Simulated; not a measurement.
# Run report: Se, geometry relaxation

The run: geometry relaxation of Se (Im-3m, 1 atom in the cell). Method and program: DFT PBEsol, scalar-relativistic, plane waves, PAW, no spin polarisation.

The structure derives from a Materials Project entry. Figures and captions count atoms from 1; the log counts them from 0 in places.

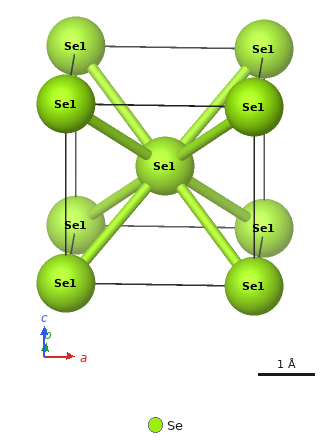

The input geometry (ball-and-stick view of the cell 2 times as large as that of the calculation, set on its symmetry axes, seen at an oblique angle; atoms are numbered from 1 in the order of the input).

## Input
```yaml
crystal:
  lattice:
    - [-1.7034486149, 1.7034486149, 1.7034486149]
    - [1.7034486149, -1.7034486149, 1.7034486149]
    - [1.7034486149, 1.7034486149, -1.7034486149]
  atoms:
    - { symbol: Se, position: [0.0, 0.0, 0.0] }
basis:
  ecutwfc: 420
kpoints:
  mp_grid: { grid: [18, 18, 18] }
hamiltonian:
  xc: pbesol
scf:
  occupations: { method: gaussian, width: 0.1 }
output:
  forces: true
  stress: true
  eigenvalues: true
  write_density: true
  write_potential: true
  elf: true
  volumetric_format: npy
relax:
  adjacent_minimum: "off"
  f_tol: 0.005
  max_steps: 80
  cell: { stress_tol: 0.05 }
```

Machine: 1 thread of AMD EPYC (Zen 3), 189 GiB of memory available, shared host.

Command:
```bash
dft run input.yaml --threads 1 --pin off --max-ram 2560MiB --backend cpu --events-out ev --progress --plain --runs-dir out
```

## What the program printed
```
Engine: dft, x86_64-unknown-linux-gnu
Pseudopotentials: kind: paw
Pseudopotential: Se, paw, valence charge 16, recommended cutoff 420 eV (normal), Se.paw
Functional definition: PBEsol
  exchange = pbesol_x
  correlation = pbesol_c
Crystal: 1 atoms, lattice volume = 19.772 Å³
Basis set: ecut = 420 eV, 381 PW (Γ), exchange–correlation on 40×40×40 points (8 copies of the dense FFT grid, shifted against one another)
Bands: 12, of which v1, the nominal top of the filled ones, is band 8 counted from 1 (7 counted from 0)
Symmetry: 48 space group operations
Space group: Im-3m (ITA 229), of the structure as read, at distance tolerance 2.7e-5 Å
k-points: 195 of 5832
Non-local potential: Se, projectors of the file, l = 0: 2, l = 1: 2, l = 2: 3, l = 3: 1
PAW form: soft (Blöchl's): semilocal exchange-correlation on the pseudo side does not see the compensation charge
PAW frozen core: Se, regenerated for the run's functional, and the local potential with it (the file was generated under x = pbe(κ = 0.804, μ = 0.2195149727645171), c = pbe(β = 0.06672455060314922))
PAW one-centre angular grid: Se, 590 points (default); XC on 64 Gauss nodes
Initial density: superposition of atomic densities (neutral atoms: chi_scale 0, normalization atom), corrected by the library's trained network
Initial wavefunctions: pseudopotential atomic-orbital guess
Functional: x = pbesol(κ = 0.804, μ = 0.12345679012345678), c = pbesol(β = 0.046)
SCF iter   1: F=—  HF=-5423.748125 eV  |F-HF|=—  |Δ(HF+E_count)|=         —  Δρ=1.81e-3  dr2=3.90e-4  ethr=1.77e-3  ⟨swp⟩=5.1  Hψ=13828  notcnv=0
preconditioner: auto → Kerker (q_TF=auto, 2.634 Å⁻¹)  [metal: Δε(μ)=0.044 eV  Ē_g=15.123 eV  σ=0.100 eV  W_gap=0.23  n_scr=12 (ndim 8)  ℏωp=20.5 eV  f_vac=0.000  D(μ)=0.60/eV (n_scr^D=0)]
SCF iter   2: F=—  HF=-5423.747862 eV  |F-HF|=—  |Δ(HF+E_count)|=   2.63e-4  Δρ=1.22e-3  dr2=1.97e-4  ethr=2.44e-6  ⟨swp⟩=2.0  Hψ=5456  notcnv=0
SCF iter   3: F=—  HF=-5423.747927 eV  |F-HF|=—  |Δ(HF+E_count)|=   6.49e-5  Δρ=5.46e-4  dr2=4.38e-5  ethr=1.23e-6  ⟨swp⟩=2.0  Hψ=3857  notcnv=0
SCF iter   4: F=—  HF=-5423.747940 eV  |F-HF|=—  |Δ(HF+E_count)|=   1.22e-5  Δρ=8.86e-5  dr2=1.88e-6  ethr=2.74e-7  ⟨swp⟩=2.1  Hψ=3865  notcnv=0
SCF iter   5: F=—  HF=-5423.747939 eV  |F-HF|=—  |Δ(HF+E_count)|=   9.23e-7  Δρ=2.80e-5  dr2=6.67e-8  ethr=1.17e-8  ⟨swp⟩=2.0  Hψ=3870  notcnv=0
SCF iter   6: F=-5423.747939 eV  HF=-5423.747939 eV  |F-HF|=1.14e-9  |Δ(HF+E_count)|=   4.32e-8  Δρ=4.76e-6  dr2=2.01e-9  ethr=4.17e-10  ⟨swp⟩=8.1  Hψ=14535  notcnv=0
SCF 1 converged in 6 iterations: F = -5423.747939 eV  dr2 = 2.01e-9
  greatest PAW one-centre occupation: 1.000 electrons in one spin orbital (limit 2), on the Se atom at site 0 (counted from 0), in its partial waves of l = 2
relax step   1: F+E_penalty+E_count = -5423.74793862 eV  Δ(F+E_penalty+E_count) = +0.000e0 eV  max|allowed force component| = 0.000e0 eV/Å  Δτ_max = 0.0000 Å  P = -2.245 GPa  Ω = 19.772 Å³  (6 SCF iters, dr2 threshold 1.00e-7 eV, accepted)
Crystal: 1 atoms, lattice volume = 18.898 Å³
Basis set: ecut = 420 eV, 369 PW (Γ), exchange–correlation on 40×40×40 points (8 copies of the dense FFT grid, shifted against one another)
Initial density: handed on by an earlier stage of this run
Initial wavefunctions: those handed on with the density
iter 1 solved again at ethr=1.00e-6 eV; its pass at ethr=3.10e-3 eV (dr2=1.60e-4 eV) is discarded
SCF iter   1: F=—  HF=-5423.750433 eV  |F-HF|=—  |Δ(HF+E_count)|=         —  Δρ=9.40e-4  dr2=1.59e-4  ethr=1.00e-6  ⟨swp⟩=2.0  Hψ=17545  notcnv=0
preconditioner: auto → Kerker (q_TF=auto, 2.654 Å⁻¹)  [metal: Δε(μ)=0.028 eV  Ē_g=15.436 eV  σ=0.100 eV  W_gap=0.15  n_scr=12 (ndim 8)  ℏωp=20.9 eV  f_vac=0.000  D(μ)=0.51/eV (n_scr^D=0)]
SCF iter   2: F=—  HF=-5423.750412 eV  |F-HF|=—  |Δ(HF+E_count)|=   2.19e-5  Δρ=5.99e-4  dr2=6.61e-5  ethr=9.95e-7  ⟨swp⟩=2.0  Hψ=3888  notcnv=0
SCF iter   3: F=—  HF=-5423.750405 eV  |F-HF|=—  |Δ(HF+E_count)|=   6.67e-6  Δρ=2.13e-4  dr2=9.65e-6  ethr=4.13e-7  ⟨swp⟩=1.0  Hψ=2340  notcnv=0
SCF iter   4: F=—  HF=-5423.750402 eV  |F-HF|=—  |Δ(HF+E_count)|=   2.95e-6  Δρ=5.16e-5  dr2=2.70e-7  ethr=6.03e-8  ⟨swp⟩=2.8  Hψ=3767  notcnv=0
SCF iter   5: F=-5423.750402 eV  HF=-5423.750402 eV  |F-HF|=8.63e-10  |Δ(HF+E_count)|=   1.25e-7  Δρ=2.81e-6  dr2=6.01e-10  ethr=6.25e-10  ⟨swp⟩=7.9  Hψ=15124  notcnv=0
SCF 2 converged in 5 iterations: F = -5423.750402 eV  dr2 = 6.01e-10
  Residual-converged pass: ⟨swp⟩=1.0  Hψ=3120  notcnv=0  max |occ|·‖R‖ = 7.1e-9 eV (tolerance 1.0e-8 eV)  dr2=6.01e-10  dr2_onsite=4.50e-10  max |Δocc| = 8.9e-11
relax step   2: F+E_penalty+E_count = -5423.75040212 eV  Δ(F+E_penalty+E_count) = -2.463e-3 eV  max|allowed force component| = 0.000e0 eV/Å  Δτ_max = 0.0000 Å  P = +1.558 GPa  Ω = 18.898 Å³  energy of the carried Pulay correction = +9.944e-5 eV  (5 SCF iters, dr2 threshold 1.00e-7 eV, accepted)
Crystal: 1 atoms, lattice volume = 19.246 Å³
iter 1 solved again at ethr=2.05e-7 eV; its pass at ethr=3.10e-3 eV (dr2=3.29e-5 eV) is discarded
SCF iter   1: F=—  HF=-5423.751932 eV  |F-HF|=—  |Δ(HF+E_count)|=         —  Δρ=3.95e-4  dr2=2.88e-5  ethr=2.05e-7  ⟨swp⟩=2.3  Hψ=17344  notcnv=0
preconditioner: auto → Kerker (q_TF=auto, 2.646 Å⁻¹)  [metal: Δε(μ)=0.019 eV  Ē_g=15.306 eV  σ=0.100 eV  W_gap=0.11  n_scr=12 (ndim 8)  ℏωp=20.7 eV  f_vac=0.000  D(μ)=0.55/eV (n_scr^D=0)]
SCF iter   2: F=—  HF=-5423.751926 eV  |F-HF|=—  |Δ(HF+E_count)|=   5.47e-6  Δρ=2.51e-4  dr2=1.20e-5  ethr=1.80e-7  ⟨swp⟩=2.0  Hψ=3888  notcnv=0
SCF iter   3: F=—  HF=-5423.751925 eV  |F-HF|=—  |Δ(HF+E_count)|=   9.62e-7  Δρ=8.79e-5  dr2=1.71e-6  ethr=7.49e-8  ⟨swp⟩=1.0  Hψ=2340  notcnv=0
SCF iter   4: F=-5423.751925 eV  HF=-5423.751925 eV  |F-HF|=1.52e-8  |Δ(HF+E_count)|=   5.19e-7  Δρ=2.20e-5  dr2=4.89e-8  ethr=6.25e-10  ⟨swp⟩=5.1  Hψ=13045  notcnv=0
SCF 3 converged in 4 iterations: F = -5423.751925 eV  dr2 = 4.89e-8
relax step   3: F+E_penalty+E_count = -5423.75192472 eV  Δ(F+E_penalty+E_count) = -1.523e-3 eV  max|allowed force component| = 0.000e0 eV/Å  Δτ_max = 0.0000 Å  P = -0.089 GPa  Ω = 19.246 Å³  energy of the carried Pulay correction = +5.888e-5 eV  (4 SCF iters, dr2 threshold 1.00e-7 eV, accepted)
Crystal: 1 atoms, lattice volume = 19.227 Å³
iter 1 solved again at ethr=2.65e-10 eV; its pass at ethr=3.10e-3 eV (dr2=4.24e-8 eV) is discarded
SCF iter   1: F=—  HF=-5423.751934 eV  |F-HF|=—  |Δ(HF+E_count)|=         —  Δρ=2.74e-5  dr2=3.92e-8  ethr=2.65e-10  ⟨swp⟩=2.5  Hψ=16818  notcnv=0
preconditioner: auto → Kerker (q_TF=auto, 2.646 Å⁻¹)  [metal: Δε(μ)=0.019 eV  Ē_g=15.315 eV  σ=0.100 eV  W_gap=0.11  n_scr=12 (ndim 8)  ℏωp=20.7 eV  f_vac=0.000  D(μ)=0.54/eV (n_scr^D=0)]
SCF iter   2: F=—  HF=-5423.751933 eV  |F-HF|=—  |Δ(HF+E_count)|=   1.40e-6  Δρ=1.53e-5  dr2=1.27e-8  ethr=1.24e-10  ⟨swp⟩=4.3  Hψ=11642  notcnv=0
SCF iter   3: F=-5423.751933 eV  HF=-5423.751933 eV  |F-HF|=1.50e-9  |Δ(HF+E_count)|=   1.60e-8  Δρ=1.74e-6  dr2=5.60e-10  ethr=7.97e-11  ⟨swp⟩=6.8  Hψ=13312  notcnv=0
SCF 4 converged in 3 iterations: F = -5423.751933 eV  dr2 = 5.60e-10
relax step   4: F+E_penalty+E_count = -5423.75193254 eV  Δ(F+E_penalty+E_count) = -7.819e-6 eV  max|allowed force component| = 0.000e0 eV/Å  Δτ_max = 0.0000 Å  P = -0.004 GPa  Ω = 19.227 Å³  energy of the carried Pulay correction = +6.108e-5 eV  (3 SCF iters, dr2 threshold 1.99e-8 eV, accepted)
Initial wavefunctions: pseudopotential atomic-orbital guess (no wavefunctions were taken with the density)
iter 1 solved again at ethr=6.02e-8 eV; its pass at ethr=3.10e-3 eV (dr2=9.63e-6 eV) is discarded
SCF iter   1: F=—  HF=-5423.751868 eV  |F-HF|=—  |Δ(HF+E_count)|=         —  Δρ=1.56e-5  dr2=5.20e-9  ethr=6.02e-8  ⟨swp⟩=2.5  Hψ=19399  notcnv=0
SCF iter   2: F=—  HF=-5423.751867 eV  |F-HF|=—  |Δ(HF+E_count)|=   9.84e-7  Δρ=9.63e-6  dr2=4.53e-9  ethr=3.25e-11  ⟨swp⟩=2.1  Hψ=3940  notcnv=0
SCF iter   3: F=—  HF=-5423.751867 eV  |F-HF|=—  |Δ(HF+E_count)|=   4.80e-9  Δρ=4.26e-6  dr2=1.24e-9  ethr=2.83e-11  ⟨swp⟩=1.2  Hψ=2499  notcnv=0
SCF iter   4: F=—  HF=-5423.751867 eV  |F-HF|=—  |Δ(HF+E_count)|=  3.55e-10  Δρ=4.83e-7  dr2=2.74e-11  ethr=7.73e-12  ⟨swp⟩=2.0  Hψ=2771  notcnv=0
SCF iter   5: F=-5423.751867 eV  HF=-5423.751867 eV  |F-HF|=0.00e0  |Δ(HF+E_count)|=  9.09e-12  Δρ=3.13e-8  dr2=1.52e-13  ethr=1.00e-12  ⟨swp⟩=5.0  Hψ=8780  notcnv=0
SCF 5 converged in 5 iterations: F = -5423.751867 eV  dr2 = 1.52e-13
relax step   5: F+E_penalty+E_count = -5423.75186733 eV  Δ(F+E_penalty+E_count) = +6.521e-5 eV  max|allowed force component| = 0.000e0 eV/Å  Δτ_max = 0.0000 Å  P = -0.003 GPa  Ω = 19.227 Å³  stress off target by 2.53e-3 GPa  SCF on the basis re-selected at this cell (its energy is not comparable with the rows above)  (5 SCF iters)
```

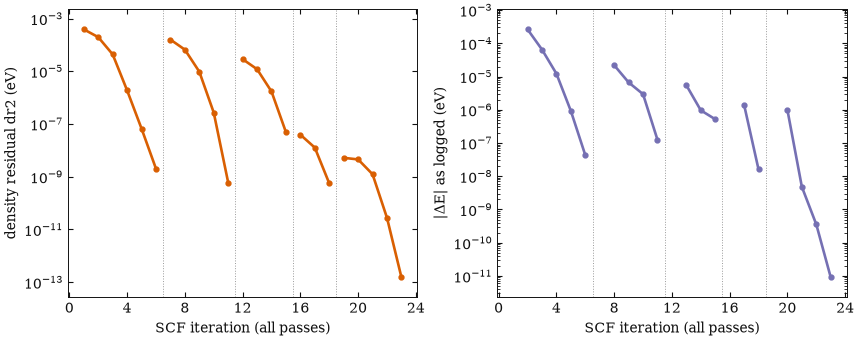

Convergence of the self-consistent field: density residual dr2 and size of the energy change against the SCF iteration. The dotted lines part the SCF passes of the relaxation: geometry steps, rejected trials and re-solves on a re-selected basis. The 5 passes take 3 to 6 iterations each, 23 in all.

```
basis re-selected at this cell: Δ(F+E_penalty+E_count) = +6.521e-5 eV, ΔP = +0.001 GPa vs the last step (what re-selecting the basis moved, of the pressure what is left beyond the Pulay correction that the steps carried, after the strain that the cell walked since its last selection, with what the two solves' SCF thresholds leave and, on support functions, any second-order correction that the steps lacked; it is no measure of the basis error at this ecutwfc). This SCF's stress stands 2.53e-3 GPa from its target on what of the cell is left free (relax.cell.stress_tol is 5.00e-2 GPa) and its largest allowed force component is 0.00e0 eV/Å (relax.f_tol is 5.00e-3 eV/Å): within both
SCF converged after 5 iterations
Free energy (F): -5423.751867 eV
Harris-Foulkes:  -5423.751867 eV  (|F-HF|=0.00e0)
Internal energy: -5423.749150 eV  (E = F + TS)
E sigma→0 (E₀):  -5423.750509 eV
Entropy (-TS):   -0.002717 eV (-2.717 meV/atom)
Fermi energy:    12.105234 eV
--- Per-component energies (eV) ---
  E_band       = -331.838015
  E_kinetic    = 117.292174
  E_local      = -2007.843432  (includes V_loc(G=0)·N_el)
  E_nonlocal   = -590.844536
  E_hartree    = 1015.837048
  E_xc         = -103.026721
  E_vxc        = -97.696191  (∫ρ·V_xc dr)
  E_paw        = -1868.904113  (= ΣΔE_a)
  E_vpaw       = 215.580476  (= ΣTr[D̂ρ^β])
  E_aug_tail   = -0.000617  (compensation charges beyond the density's cutoff)
  E_ewald      = -1987.267403
  E_core_change = 1.008450  (= ΣΔE_core)
  E_smearing   = -0.002717  (= −TS)
  E_closure    = 0.000000  (closes the sum)
  Σ components = -5423.751867   (vs F -5423.751867, Δ=0.00e0)
--- Forces (eV/Å), atoms counted from 1 ---
  atom   1  Se     0.00000000    -0.00000000     0.00000000
  max |Σ_I F_I| component: 2.77e-32 eV/Å
--- Stress (GPa, compression-positive) ---
       -0.002528      -0.000000       0.000000
       -0.000000      -0.002528       0.000000
        0.000000      -0.000000      -0.002528
  P = ⅓ Tr σ = -0.0025 GPa (-0.025 kbar)
--- Band table (eV; the first three rows and the last of 195) ---
  k-point 0: bands = ["-36.4657", "-36.4657", "-36.4657", "-36.4556", "-36.4556", "-4.5874", "15.3265", "15.3265", "15.3265", "23.8422", "24.6965", "24.6965"]
  k-point 1: bands = ["-36.4658", "-36.4655", "-36.4651", "-36.4557", "-36.4557", "-4.5179", "14.8744", "15.1722", "15.2983", "24.0432", "24.3710", "24.6646"]
  k-point 2: bands = ["-36.4661", "-36.4648", "-36.4633", "-36.4561", "-36.4558", "-4.3107", "13.7319", "14.7670", "15.2163", "23.4106", "23.6545", "25.4349"]
  k-point 194: bands = ["-36.4666", "-36.4666", "-36.4468", "-36.4468", "-36.4468", "1.8456", "8.6161", "8.6161", "8.6161", "15.8134", "15.8134", "35.8036"]
--- Relaxed structure (4 steps of the walk, 4 accepted, 1 SCFs on fresh bases) ---
  F+E_penalty+E_count = -5423.75186733 eV   max|allowed force component| = 0.000e0 eV/Å   (the final SCF, on the basis selected at the relaxed cell)
  cell:  # Å, volume = 19.2272 Å³
    - [-1.6876616454004731, 1.6876616454004731, 1.6876616454004731]
    - [1.6876616454004731, -1.6876616454004731, 1.6876616454004731]
    - [1.6876616454004731, 1.6876616454004731, -1.6876616454004731]
  atoms:
    - { symbol: Se, position: [0.0, 0.0, 0.0] }
```

## Trajectory as extended XYZ (Å, eV, eV/Å), 5 frames, from step=1 to step=5
```
1
Lattice="-1.7034 1.7034 1.7034 1.7034 -1.7034 1.7034 1.7034 1.7034 -1.7034" Properties=species:S:1:pos:R:3:forces:R:3 step=1 energy=-5423.74794 pressure_GPa=-2.24
Se    0.0000    0.0000    0.0000    0.0000   0.0000   0.0000
1
Lattice="-1.6780 1.6780 1.6780 1.6780 -1.6780 1.6780 1.6780 1.6780 -1.6780" Properties=species:S:1:pos:R:3:forces:R:3 step=2 energy=-5423.75040 pressure_GPa=1.56
Se    0.0000    0.0000    0.0000    0.0000   0.0000   0.0000
1
Lattice="-1.6882 1.6882 1.6882 1.6882 -1.6882 1.6882 1.6882 1.6882 -1.6882" Properties=species:S:1:pos:R:3:forces:R:3 step=3 energy=-5423.75192 pressure_GPa=-0.09
Se    0.0000    0.0000    0.0000    0.0000   0.0000   0.0000
1
Lattice="-1.6877 1.6877 1.6877 1.6877 -1.6877 1.6877 1.6877 1.6877 -1.6877" Properties=species:S:1:pos:R:3:forces:R:3 step=4 energy=-5423.75193 pressure_GPa=-0.00
Se    0.0000    0.0000    0.0000    0.0000   0.0000   0.0000
1
Lattice="-1.6877 1.6877 1.6877 1.6877 -1.6877 1.6877 1.6877 1.6877 -1.6877" Properties=species:S:1:pos:R:3:forces:R:3 step=5 energy=-5423.75187 pressure_GPa=-0.00
Se    0.0000    0.0000    0.0000    0.0000   0.0000   0.0000
```

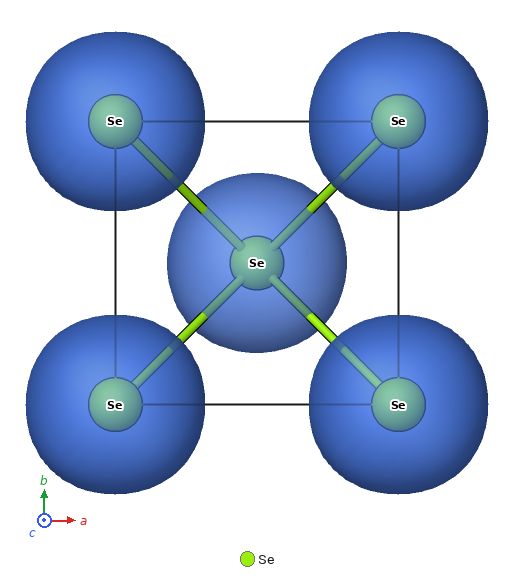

Isosurface of the valence charge density (pseudo) at 0.4 e/Å³ (blue), seen along the c axis. Sticks mark near contacts. The outline is the cell set on symmetry axes. At this value the density breaks into separate islands; it holds about 85 % of the electrons treated as valence. It is pinched off along the Se–Se (2.92 Å) contacts. On the grid the lowest density along these lines, outside the cores, is 0.25 e/Å³ (Se–Se, 2.92 Å). In a PAW calculation such maps are meaningful between the atoms, not at the nuclei.

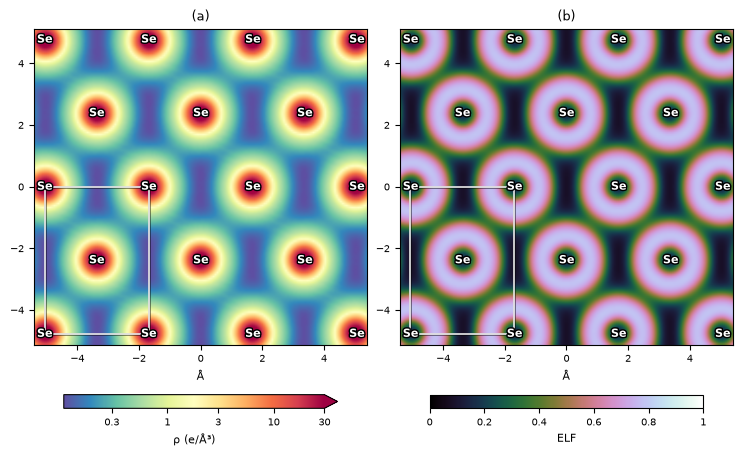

(a) valence electron density; (b) ELF on the (011̄) plane of the conventional cell. Se–Se (2.92 Å): ρ at the midpoint is about 0.25 e/Å³; the ELF peaks at about 0.80 between the atoms. Away from the nuclei the density in this plane falls to 0.11 e/Å³ at its lowest.

## Key numbers

- outcome: converged
- space group (tolerance 0.01 Å): Im-3m (229)
- electrons treated: 16
- free energy: −5423.7519 eV
- Fermi energy: 12.105 eV
- gap on the k-point mesh: none (metallic)
- pressure: 0.00 GPa
- final volume: 19.23 Å³
- largest force (length of the vector) at the end: under 0.001 eV/Å
- final cell: a = 2.923 Å, b = 2.923 Å, c = 2.923 Å, α = 109.47°, β = 109.47°, γ = 109.47°
- wall time: 34 s
- peak memory: 0.36 GiB
